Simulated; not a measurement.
## Single-point calculation of Ta₁₂HBrN₁₂ (part 1 of 2)

Ta₁₂HBrN₁₂ (slab, 26 atoms in the cell), computed with DFT PBE+D3(BJ), scalar-relativistic, plane waves, PAW, no spin polarisation.

The structure derives from an entry of the Crystallography Open Database. It belongs to a series of runs on one base structure; here: the whole at its places in the relaxed adsorbed structure. Figures and captions count atoms from 1; the log counts them from 0 in places.

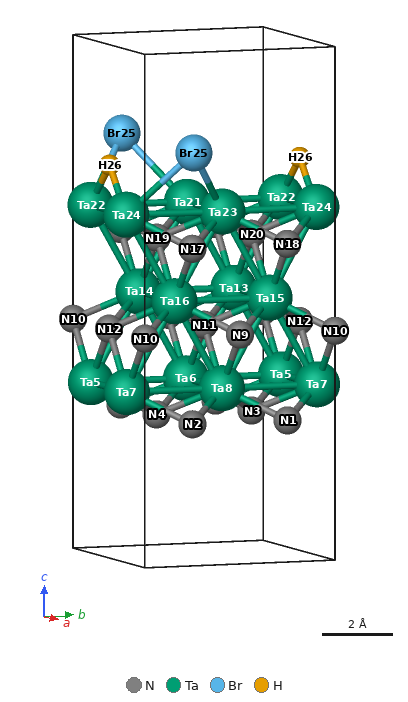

Fig. 1: The structure as given in the input (ball-and-stick view of the cell of the calculation, with the vacuum cut short, seen slightly off an axis; atoms are numbered from 1 in the order of the input). An atom can appear more than once, as a periodic image.

Input:
```yaml
crystal:
  lattice:
    - [5.7615861975, 0.0, 0.0]
    - [0.0, 5.8570264691, 0.0]
    - [0.0, 0.0, 23.917722665]
  atoms:
    - { symbol: "N", position: [0.0, 0.75, 0.3344800052] }
    - { symbol: "N", position: [0.0, 0.25, 0.3344800052] }
    - { symbol: "N", position: [0.5, 0.75, 0.3344800052] }
    - { symbol: "N", position: [0.5, 0.25, 0.3344800052] }
    - { symbol: Ta, position: [0.25, 0.0, 0.3698257178] }
    - { symbol: Ta, position: [0.25, 0.5, 0.3698257178] }
    - { symbol: Ta, position: [0.75, 0.0, 0.3698257178] }
    - { symbol: Ta, position: [0.75, 0.5, 0.3698257178] }
    - { symbol: "N", position: [0.0, 0.5, 0.4405171431] }
    - { symbol: "N", position: [0.0, 0.0, 0.4405171431] }
    - { symbol: "N", position: [0.5, 0.5, 0.4405171431] }
    - { symbol: "N", position: [0.5, 0.0, 0.4405171431] }
    - { symbol: Ta, position: [0.2492955332, 0.7499515757, 0.4768695191] }
    - { symbol: Ta, position: [0.2503506355, 0.2500580535, 0.477292622] }
    - { symbol: Ta, position: [0.7506798337, 0.7499440512, 0.4768812628] }
    - { symbol: Ta, position: [0.7495049286, 0.2500700846, 0.4772883276] }
    - { symbol: "N", position: [0.000176947, 0.2496734275, 0.546666089] }
    - { symbol: "N", position: [0.0003956776, 0.7487023353, 0.5479935047] }
    - { symbol: "N", position: [0.5002086538, 0.2517552918, 0.5481754763] }
    - { symbol: "N", position: [0.5002864135, 0.7504091176, 0.5481980961] }
    - { symbol: Ta, position: [0.2542585769, 0.5033509052, 0.5832506643] }
    - { symbol: Ta, position: [0.2523312564, -0.0030115024, 0.5842181727] }
    - { symbol: Ta, position: [0.7464563163, 0.5033272464, 0.5832523727] }
    - { symbol: Ta, position: [0.7485203113, -0.003009094, 0.5842022795] }
    - { symbol: Br, position: [0.0002674073, 0.257649884, 0.6624731199] }
    - { symbol: H, position: [-0.499623725, 0.003241987, 0.6382985564] }
basis:
  ecutwfc: 420
kpoints:
  mp_grid: { grid: [3, 3, 1] }
hamiltonian:
  xc: pbe
  dispersion: d3bj
scf:
  occupations: { method: gaussian, width: 0.1 }
output:
  forces: true
  eigenvalues: true
  write_density: true
  volumetric_format: npy
efield:
  axis: 3
  dipole_correction: true
  ramp_width: 0.04
```

Run on 4 threads of AMD EPYC (Zen 5), 32 GiB of memory available, shared host.

Command:
```bash
dft run input.yaml --threads 4 --pin off --max-ram 10240MiB --backend cpu --events-out ev --progress --plain --runs-dir out
```

Log:
```
Engine: dft, x86_64-unknown-linux-gnu
Pseudopotentials: kind: paw
Pseudopotential: N, paw, valence charge 5, recommended cutoff 420 eV (normal), N.paw
Pseudopotential: Ta, paw, valence charge 13, recommended cutoff 420 eV (normal), Ta.paw
Pseudopotential: Br, paw, valence charge 7, recommended cutoff 420 eV (normal), Br.paw
Pseudopotential: H, paw, valence charge 1, recommended cutoff 420 eV (normal), H.paw
Functional definition: PBE
  parameter kappa = 0.804
  parameter beta = 0.06672455060314922
  exchange = pbe_x(kappa = kappa, mu = beta*pi^2/3)
  correlation = pbe_c(beta = beta)
Crystal: 26 atoms, lattice volume = 807.122 Å³
Basis set: ecut = 420 eV, 15815 PW (Γ), exchange–correlation on 80×80×320 points (8 copies of the dense FFT grid, shifted against one another)
Bands: 138, of which v1, the nominal top of the filled ones, is band 112 counted from 1 (111 counted from 0)
Symmetry: 1 space group operations
Space group: P1 (ITA 1), of the structure as read, at distance tolerance 9.3e-5 Å
k-points: 5 of 9 (time reversal used)
Non-local potential: N, projectors of the file, l = 0: 2, l = 1: 2, l = 2: 1
Non-local potential: Ta, projectors of the file, l = 0: 3, l = 1: 2, l = 2: 2, l = 3: 1
Non-local potential: Br, projectors of the file, l = 0: 2, l = 1: 2, l = 2: 2
Non-local potential: H, projectors of the file, l = 0: 2, l = 1: 1
PAW form: soft (Blöchl's): semilocal exchange-correlation on the pseudo side does not see the compensation charge
PAW one-centre angular grid: N, 110 points (default); XC on 64 Gauss nodes
PAW one-centre angular grid: Ta, 590 points (default); XC on 64 Gauss nodes
PAW one-centre angular grid: Br, 110 points (default); XC on 64 Gauss nodes
PAW one-centre angular grid: H, 110 points (default); XC on 64 Gauss nodes
Initial density: superposition of atomic densities (neutral atoms: chi_scale 0, normalization atom), corrected by the library's trained network
Initial wavefunctions: pseudopotential atomic-orbital guess
Functional: x = pbe(κ = 0.804, μ = 0.2195149727645171), c = pbe(β = 0.06672455060314922)
SCF iter   1: F=—  HF=-126622.437519 eV  |F-HF|=—  |Δ(HF+E_count)|=         —  Δρ=1.03e-2  dr2=2.06e1  ethr=1.77e-3  p=0.091 e·Å  D=2.05e-2 V/Å  ΔV_dip=-0.49 eV  dr2_dipole=8.68e0  V_vac-E_F(+/−)=4.83/5.32 eV  ⟨swp⟩=9.8  Hψ=3667  notcnv=0  defer=3
efield: sawtooth ramp at fractional position 0.9785 (placed from the atoms, in the widest stretch of the axis that holds none; the zero of the levels goes with the place), width 0.0400; the density the first Hamiltonian is built on has a dipole p = 0.091 e·Å; the dipole correction subtracts the counter field D = 2.05e-2 V/Å, which shifts the + side's vacuum level by -0.49 eV against the − side's; the planar-averaged density in the ramp window peaks in size at 4.0e-5 e/Å³
preconditioner: auto → LDOS  [metal: Δε(μ)=0.011 eV  Ē_g=9.039 eV  σ=0.100 eV  W_gap=0.06  n_scr=140 (ndim 8)  ℏωp=14.8 eV  f_vac=0.580  D(μ)=10.49/eV (n_scr^D=50)  β→1.0]
SCF iter   2: F=—  HF=-126621.898033 eV  |F-HF|=—  |Δ(HF+E_count)|=   5.39e-1  Δρ=1.98e-2  dr2=1.93e1  ethr=1.77e-3  p=0.615 e·Å  D=1.38e-1 V/Å  ΔV_dip=-3.30 eV  dr2_dipole=7.38e0  V_vac-E_F(+/−)=3.51/6.81 eV  ⟨swp⟩=3.6  Hψ=1085  notcnv=0  defer=95
SCF iter   3: F=—  HF=-126621.221995 eV  |F-HF|=—  |Δ(HF+E_count)|=   6.76e-1  Δρ=4.18e-3  dr2=1.64e-1  ethr=1.77e-3  p=0.484 e·Å  D=1.08e-1 V/Å  ΔV_dip=-2.59 eV  dr2_dipole=1.07e-2  V_vac-E_F(+/−)=3.84/6.44 eV  ⟨swp⟩=2.6  Hψ=953  notcnv=0  defer=89
SCF iter   4: F=—  HF=-126621.213366 eV  |F-HF|=—  |Δ(HF+E_count)|=   8.63e-3  Δρ=1.62e-3  dr2=8.28e-2  ethr=7.32e-5  p=0.453 e·Å  D=1.02e-1 V/Å  ΔV_dip=-2.43 eV  dr2_dipole=1.67e-2  V_vac-E_F(+/−)=3.99/6.42 eV  ⟨swp⟩=2.2  Hψ=986  notcnv=0  defer=93
SCF iter   5: F=—  HF=-126621.212590 eV  |F-HF|=—  |Δ(HF+E_count)|=   7.76e-4  Δρ=9.36e-4  dr2=1.18e-2  ethr=3.70e-5  p=0.459 e·Å  D=1.03e-1 V/Å  ΔV_dip=-2.46 eV  dr2_dipole=2.64e-5  V_vac-E_F(+/−)=3.96/6.42 eV  ⟨swp⟩=2.0  Hψ=880  notcnv=0  defer=94
SCF iter   6: F=—  HF=-126621.211752 eV  |F-HF|=—  |Δ(HF+E_count)|=   8.38e-4  Δρ=4.21e-4  dr2=5.78e-3  ethr=5.25e-6  p=0.461 e·Å  D=1.03e-1 V/Å  ΔV_dip=-2.47 eV  dr2_dipole=2.07e-3  V_vac-E_F(+/−)=3.96/6.43 eV  ⟨swp⟩=2.8  Hψ=1084  notcnv=0  defer=94
SCF iter   7: F=—  HF=-126621.211655 eV  |F-HF|=—  |Δ(HF+E_count)|=   9.64e-5  Δρ=2.25e-4  dr2=1.92e-3  ethr=2.58e-6  p=0.459 e·Å  D=1.03e-1 V/Å  ΔV_dip=-2.46 eV  dr2_dipole=6.92e-4  V_vac-E_F(+/−)=3.97/6.43 eV  ⟨swp⟩=2.0  Hψ=780  notcnv=0  defer=94
SCF iter   8: F=—  HF=-126621.211635 eV  |F-HF|=—  |Δ(HF+E_count)|=   1.98e-5  Δρ=1.07e-4  dr2=2.23e-4  ethr=8.58e-7  p=0.456 e·Å  D=1.02e-1 V/Å  ΔV_dip=-2.44 eV  dr2_dipole=1.69e-5  V_vac-E_F(+/−)=3.97/6.42 eV  ⟨swp⟩=2.0  Hψ=734  notcnv=0  defer=94
SCF iter   9: F=—  HF=-126621.211652 eV  |F-HF|=—  |Δ(HF+E_count)|=   1.62e-5  Δρ=4.25e-5  dr2=2.84e-5  ethr=9.94e-8  p=0.455 e·Å  D=1.02e-1 V/Å  ΔV_dip=-2.44 eV  dr2_dipole=3.68e-6  V_vac-E_F(+/−)=3.98/6.41 eV  ⟨swp⟩=2.2  Hψ=874  notcnv=0  defer=94
SCF iter  10: F=—  HF=-126621.211660 eV  |F-HF|=—  |Δ(HF+E_count)|=   8.74e-6  Δρ=1.88e-5  dr2=3.88e-6  ethr=1.27e-8  p=0.455 e·Å  D=1.02e-1 V/Å  ΔV_dip=-2.44 eV  dr2_dipole=7.24e-8  V_vac-E_F(+/−)=3.98/6.41 eV  ⟨swp⟩=2.4  Hψ=1016  notcnv=0  defer=94
SCF iter  11: F=—  HF=-126621.211661 eV  |F-HF|=—  |Δ(HF+E_count)|=   8.87e-7  Δρ=1.14e-5  dr2=1.45e-6  ethr=1.73e-9  p=0.455 e·Å  D=1.02e-1 V/Å  ΔV_dip=-2.44 eV  dr2_dipole=1.63e-10  V_vac-E_F(+/−)=3.98/6.41 eV  ⟨swp⟩=3.0  Hψ=1110  notcnv=0  defer=94
SCF iter  12: F=—  HF=-126621.211662 eV  |F-HF|=—  |Δ(HF+E_count)|=   3.55e-7  Δρ=4.69e-6  dr2=2.90e-7  ethr=6.46e-10  p=0.455 e·Å  D=1.02e-1 V/Å  ΔV_dip=-2.44 eV  dr2_dipole=1.53e-9  V_vac-E_F(+/−)=3.98/6.41 eV  ⟨swp⟩=2.4  Hψ=972  notcnv=0  defer=94
SCF iter  13: F=-126621.211662 eV  HF=-126621.211662 eV  |F-HF|=1.90e-7  |Δ(HF+E_count)|=   3.86e-7  Δρ=2.52e-6  dr2=8.36e-8  ethr=4.46e-11  p=0.455 e·Å  D=1.02e-1 V/Å  ΔV_dip=-2.44 eV  dr2_dipole=1.72e-10  V_vac-E_F(+/−)=3.98/6.41 eV  ⟨swp⟩=25.0  Hψ=4541  notcnv=0
SCF 1 converged in 13 iterations: F = -126621.211662 eV  dr2 = 8.36e-8
  greatest PAW one-centre occupation: 0.999 electrons in one spin orbital (limit 2), on the Ta atom at site 15 (counted from 0), in its partial waves of l = 0
```

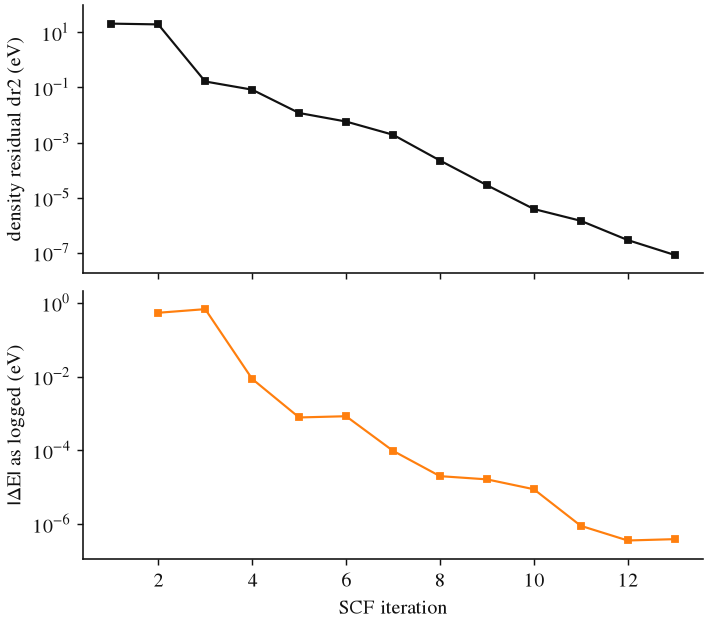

Fig. 2: Convergence of the self-consistent field: density residual dr2 and size of the energy change against the SCF iteration. The residual falls at every step.

```
SCF converged after 13 iterations
Free energy (F): -126621.211662 eV
Harris-Foulkes:  -126621.211662 eV  (|F-HF|=1.90e-7)
Internal energy: -126621.156837 eV  (E = F + TS)
E sigma→0 (E₀):  -126621.184250 eV
Entropy (-TS):   -0.054825 eV (-2.109 meV/atom)
Fermi energy:    3.307966 eV
Dipole field:    D = 0.101956 V/Å  (p = 0.454769 e·Å, saw-weighted, corrected)
Work function:   Φ+ = 3.9750 eV   Φ− = 6.4135 eV
Levels:          The Fermi level and band energies are counted from a zero that moves with the ramp; work functions are not
--- Per-component energies (eV) ---
  E_band       = -4197.487170
  E_kinetic    = 6099.705700
  E_local      = -247822.956404  (includes V_loc(G=0)·N_el)
  E_nonlocal   = 787.654959
  E_hartree    = 120902.174490
  E_xc         = -3617.062831
  E_vxc        = -3482.183807  (∫ρ·V_xc dr)
  E_paw        = -104532.696961  (= ΣΔE_a)
  E_vpaw       = -1597.627369  (= ΣTr[D̂ρ^β])
  E_aug_tail   = 0.001211  (compensation charges beyond the density's cutoff)
  E_efield     = 0.023183  (sawtooth field / dipole correction)
  E_vefield    = 13.543248  (∫n·V_field dr)
  E_ewald      = 101570.245043
  E_disp       = -8.245228  (pairwise vdW)
  E_smearing   = -0.054825  (= −TS)
  E_closure    = -0.000000  (closes the sum)
  Σ components = -126621.211662   (vs F -126621.211662, Δ=0.00e0)
--- Forces (eV/Å), atoms counted from 1 ---
  atom   1  N     -0.00009780     0.00360717     2.91700425
  atom   2  N     -0.00022706    -0.00887378     2.91650551
  atom   3  N      0.00003863    -0.00243631     2.89532158
  atom   4  N      0.00020623     0.00975294     2.91871127
  atom   5  Ta    -0.00253731    -0.01614805    -3.29188474
  atom   6  Ta     0.01944588     0.01311677    -3.31124802
  atom   7  Ta     0.00156020    -0.01684085    -3.29122559
  atom   8  Ta    -0.02083708     0.01381081    -3.31096211
  atom   9  N     -0.00222838    -0.07921344     0.34834077
  atom  10  N     -0.00250224     0.05411466     0.33433331
  atom  11  N     -0.00174527    -0.00059373     0.43258432
  atom  12  N     -0.00209653     0.02793569     0.42329589
  atom  13  Ta     0.01634825    -0.01345625     0.00721789
  atom  14  Ta     0.00737417     0.00129200     0.01155353
  atom  15  Ta     0.01193936    -0.01245997    -0.00094203
  atom  16  Ta     0.02729533    -0.00124903     0.01513904
  atom  17  N      0.00223836     0.01323726     0.00407477
  atom  18  N     -0.01268572     0.00488453     0.00939599
  atom  19  N      0.00058680     0.01156909    -0.00101806
  atom  20  N     -0.00218236     0.00507108     0.00922002
  atom  21  Ta    -0.01621508    -0.01133185    -0.00560078
  atom  22  Ta    -0.02607744     0.01318867    -0.01079313
  atom  23  Ta    -0.00124071    -0.00503739    -0.01008734
  atom  24  Ta    -0.00251675     0.00926066    -0.00861433
  atom  25  Br     0.00272021    -0.01819650     0.00815715
  atom  26  H      0.00340693     0.00497841    -0.00844210
  max |Σ_I F_I| component: 3.71e-5 eV/Å
--- Band table (eV; the first three rows and the last of 5) ---
```

Run time: the PBE+D3(BJ) single point behind this (26 atoms in its input) needed 7 s (wall time) on 4 threads of AMD EPYC 9R45 (Zen 5). The machine was shared, so the time is rough. The program was a development build.
